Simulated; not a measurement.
# Two runs on Al

System: Al (P6₃/mmc, 2 atoms in the cell).
Method of the first run: DFT PBEsol, scalar-relativistic, plane waves, PAW, no spin polarisation.

The structure derives from a Materials Project entry. Text and figures count atoms from 1; the logs count them from 0 in places.

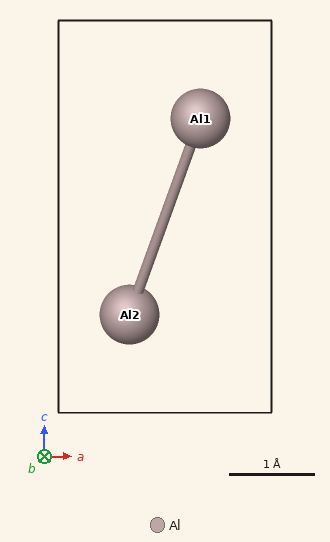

Fig. 1: The structure as given in the input (ball-and-stick view of the cell of the calculation, along the b axis; atoms are numbered from 1 in the order of the input). Near neighbours in the crystal (not all of them lie inside the picture): Al has 12 Al at 2.86 to 2.91 Å.

## Input file, the first run
```yaml
crystal:
  lattice:
    - [2.9070708893, 0.0, 0.0]
    - [-1.4535354446, 2.5175972407, 0.0]
    - [0.0, 0.0, 4.6373174459]
  atoms:
    - { symbol: Al, position: [0.6666666667, 0.3333333333, 0.75] }
    - { symbol: Al, position: [0.3333333333, 0.6666666667, 0.25] }
basis:
  ecutwfc: 420
kpoints:
  mp_grid: { grid: [24, 24, 14] }
hamiltonian:
  xc: pbesol
scf:
  occupations: { method: gaussian, width: 0.15 }
output:
  forces: true
  stress: true
  eigenvalues: true
```

Launched with:
```bash
dft run input.yaml --threads 1 --pin off --max-ram 2560MiB --backend cpu --events-out ev --progress --plain --runs-dir out
```

Hardware: 1 thread of Arm Neoverse V2, 112 GiB of memory available, shared host.

## Output, shortened to warnings, some set-up lines, iterations and results (the first run)
```
Basis set: ecut = 420 eV, 663 PW (Γ), exchange–correlation on 40×40×64 points (8 copies of the dense FFT grid, shifted against one another)
Symmetry: 24 space group operations
k-points: 488 of 8064
Initial density: superposition of atomic densities (neutral atoms: chi_scale 0, normalization atom), corrected by the library's trained network
[...]
SCF iter   1: F=—  HF=-1049.018637 eV  |F-HF|=—  |Δ(HF+E_count)|=         —  Δρ=1.93e-3  dr2=1.52e-3  ethr=1.77e-3  ⟨swp⟩=5.2  Hψ=27463  notcnv=0
SCF iter   2: F=—  HF=-1049.018422 eV  |F-HF|=—  |Δ(HF+E_count)|=   2.15e-4  Δρ=1.18e-3  dr2=5.85e-4  ethr=2.54e-5  ⟨swp⟩=1.0  Hψ=7341  notcnv=0
SCF iter   3: F=—  HF=-1049.018237 eV  |F-HF|=—  |Δ(HF+E_count)|=   1.84e-4  Δρ=4.32e-5  dr2=3.87e-7  ethr=9.75e-6  ⟨swp⟩=2.0  Hψ=4577  notcnv=0
SCF iter   4: F=—  HF=-1049.018241 eV  |F-HF|=—  |Δ(HF+E_count)|=   3.23e-6  Δρ=6.95e-6  dr2=1.63e-8  ethr=6.45e-9  ⟨swp⟩=2.0  Hψ=4837  notcnv=0
SCF iter   5: F=-1049.018241 eV  HF=-1049.018241 eV  |F-HF|=8.55e-11  |Δ(HF+E_count)|=   7.06e-9  Δρ=1.32e-6  dr2=3.37e-10  ethr=2.72e-10  ⟨swp⟩=2.0  Hψ=4771  notcnv=0
SCF iter   6: F=-1049.018241 eV  HF=-1049.018241 eV  |F-HF|=2.27e-13  |Δ(HF+E_count)|=  9.87e-11  Δρ=5.49e-8  dr2=1.11e-12  ethr=5.62e-12  ⟨swp⟩=1.6  Hψ=11766  notcnv=0
SCF 1 converged in 6 iterations: F = -1049.018241 eV  dr2 = 1.11e-12
SCF converged after 6 iterations
Free energy (F): -1049.018241 eV
Harris-Foulkes:  -1049.018241 eV  (|F-HF|=2.27e-13)
Internal energy: -1049.007927 eV  (E = F + TS)
E sigma→0 (E₀):  -1049.013084 eV
Entropy (-TS):   -0.010313 eV (-5.157 meV/atom)
Fermi energy:    7.590181 eV
--- Per-component energies (eV) ---
  E_band       = 19.568047
  E_kinetic    = 44.750073
  E_local      = 18.602760  (includes V_loc(G=0)·N_el)
  E_nonlocal   = 20.781332
  E_hartree    = 0.190621
  E_xc         = -78.422503
  E_vxc        = -57.810930  (∫ρ·V_xc dr)
  E_paw        = -909.306470  (= ΣΔE_a)
  E_vpaw       = -7.136424  (= ΣTr[D̂ρ^β])
  E_aug_tail   = -0.000005  (compensation charges beyond the density's cutoff)
  E_ewald      = -145.642013
  E_core_change = 0.038278  (= ΣΔE_core)
  E_smearing   = -0.010313  (= −TS)
  E_closure    = 0.000000  (closes the sum)
  Σ components = -1049.018241   (vs F -1049.018241, Δ=0.00e0)
--- Forces (eV/Å), atoms counted from 1 ---
  atom   1  Al    -0.00000000     0.00000000     0.00000000
  atom   2  Al     0.00000000    -0.00000000     0.00000000
  max |Σ_I F_I| component: 0.00e0 eV/Å
--- Stress (GPa, compression-positive) ---
       -3.394610       0.000000       0.000000
        0.000000      -3.394610       0.000000
        0.000000       0.000000      -1.525334
  P = ⅓ Tr σ = -2.7715 GPa (-27.715 kbar)
```

The input of the second run differs as follows (lines with − go, lines with + come):
```diff
-  ecutwfc: 420
+  ecutwfc: "51.4 Ry"
-  mp_grid: { grid: [24, 24, 14] }
+  mp_grid: { grid: [19, 19, 11] }
+  convergence: { dr2_threshold: 1.0e-05 }
```

What does this change do to the results?

The free energy of the second run is 0.35 meV per atom higher, the joint effect of these numerical settings, which can't be told apart here. The number of SCF iterations is the same. The irreducible k-points go from 488 to 240. The plane waves at Γ go from 663 to 1411.

## Output, shortened to warnings, some set-up lines, iterations and results (the second run)
```
Warning: scf.convergence.dr2_threshold = 1e-5 eV is looser than this run's default, which is 1e-7 eV or tighter. The error in the forces grows as the threshold's square root, so leave the key out unless less accurate forces are enough
Warning: output.stress: scf.convergence.dr2_threshold = 1e-5 eV is looser than the 2e-10 eV advised for a printed stress (1e-10 eV for each atom of the cell: 2). What an SCF threshold leaves in a stress goes as its square root, and in the free energy as the threshold itself, and one threshold admits the most on a small cell: of the crystals measured, under no hybrid functional and no lock of the …
Basis set: ecut = 699.3326265218916 eV, 1411 PW (Γ), exchange–correlation on 54×54×80 points (8 copies of the dense FFT grid, shifted against one another)
Symmetry: 24 space group operations
k-points: 240 of 3971
Initial density: superposition of atomic densities (neutral atoms: chi_scale 0, normalization atom), corrected by the library's trained network
[...]
SCF iter   1: F=—  HF=-1049.017883 eV  |F-HF|=—  |Δ(HF+E_count)|=         —  Δρ=1.85e-3  dr2=1.39e-3  ethr=1.77e-3  ⟨swp⟩=5.2  Hψ=13662  notcnv=0
SCF iter   2: F=—  HF=-1049.017718 eV  |F-HF|=—  |Δ(HF+E_count)|=   1.66e-4  Δρ=1.13e-3  dr2=5.37e-4  ethr=2.32e-5  ⟨swp⟩=1.1  Hψ=3624  notcnv=0
SCF iter   3: F=—  HF=-1049.017550 eV  |F-HF|=—  |Δ(HF+E_count)|=   1.68e-4  Δρ=4.24e-5  dr2=3.79e-7  ethr=8.95e-6  ⟨swp⟩=2.0  Hψ=2271  notcnv=0
SCF iter   4: F=-1049.017550 eV  HF=-1049.017550 eV  |F-HF|=8.23e-9  |Δ(HF+E_count)|=   5.93e-8  Δρ=6.39e-6  dr2=1.44e-8  ethr=6.31e-9  ⟨swp⟩=2.2  Hψ=2388  notcnv=0
SCF iter   5: F=-1049.017550 eV  HF=-1049.017550 eV  |F-HF|=1.75e-11  |Δ(HF+E_count)|=   7.25e-9  Δρ=1.10e-6  dr2=2.67e-10  ethr=2.41e-10  ⟨swp⟩=2.0  Hψ=2368  notcnv=0
SCF iter   6: F=-1049.017550 eV  HF=-1049.017550 eV  |F-HF|=0.00e0  |Δ(HF+E_count)|=  2.96e-11  Δρ=2.77e-8  dr2=2.38e-13  ethr=4.46e-12  ⟨swp⟩=1.6  Hψ=5601  notcnv=0
SCF 1 converged in 6 iterations: F = -1049.017550 eV  dr2 = 2.38e-13
SCF converged after 6 iterations
Free energy (F): -1049.017550 eV
Harris-Foulkes:  -1049.017550 eV  (|F-HF|=0.00e0)
Internal energy: -1049.007044 eV  (E = F + TS)
E sigma→0 (E₀):  -1049.012297 eV
Entropy (-TS):   -0.010507 eV (-5.253 meV/atom)
Fermi energy:    7.591542 eV
--- Per-component energies (eV) ---
  E_band       = 19.568859
  E_kinetic    = 44.752684
  E_local      = 18.606669  (includes V_loc(G=0)·N_el)
  E_nonlocal   = 20.775381
  E_hartree    = 0.190245
  E_xc         = -78.421874
  E_vxc        = -57.810109  (∫ρ·V_xc dr)
  E_paw        = -909.306413  (= ΣΔE_a)
  E_vpaw       = -7.136256  (= ΣTr[D̂ρ^β])
  E_aug_tail   = -0.000000  (compensation charges beyond the density's cutoff)
  E_ewald      = -145.642013
  E_core_change = 0.038278  (= ΣΔE_core)
  E_smearing   = -0.010507  (= −TS)
  E_closure    = 0.000000  (closes the sum)
  Σ components = -1049.017550   (vs F -1049.017550, Δ=0.00e0)
--- Forces (eV/Å), atoms counted from 1 ---
  atom   1  Al    -0.00000000     0.00000000     0.00000000
  atom   2  Al     0.00000000    -0.00000000     0.00000000
  max |Σ_I F_I| component: 2.31e-18 eV/Å
--- Stress (GPa, compression-positive) ---
       -3.346387      -0.000000       0.000000
        0.000000      -3.346387       0.000000
        0.000000       0.000000      -1.708307
  P = ⅓ Tr σ = -2.8004 GPa (-28.004 kbar)
```

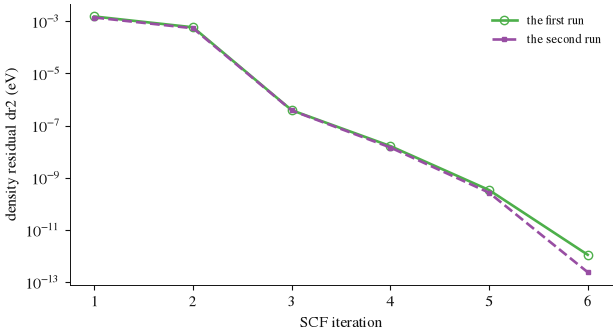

Fig. 2: Convergence of the two runs: density residual dr2 against the SCF iteration. The first run takes 6 iterations in all, and the second run takes 6.

## The two runs side by side

| quantity | the first run | the second run |
| --- | --- | --- |
| outcome | converged | converged |
| free energy per atom (eV) | −524.5091 | −524.5088 |
| energy per atom, smearing taken to zero (eV) | −524.5065 | −524.5061 |
| gap on the mesh (eV) | 0.00 | 0.00 |
| pressure (GPa) | −2.77 | −2.80 |
| largest force (eV/Å) | 0.000 | 0.000 |
| SCF iterations | 6 | 6 |
| irreducible k-points | 488 | 240 |
| plane waves at Γ | 663 | 1411 |
| wall time (shared host) | 5.8 s | 6 s |

For the second run: These settings are looser than, or depart from, a standard set-up, so the numbers are not reference values for this system. Warnings: the SCF threshold is loose for the printed forces; the SCF threshold is looser than advised for the printed stress.
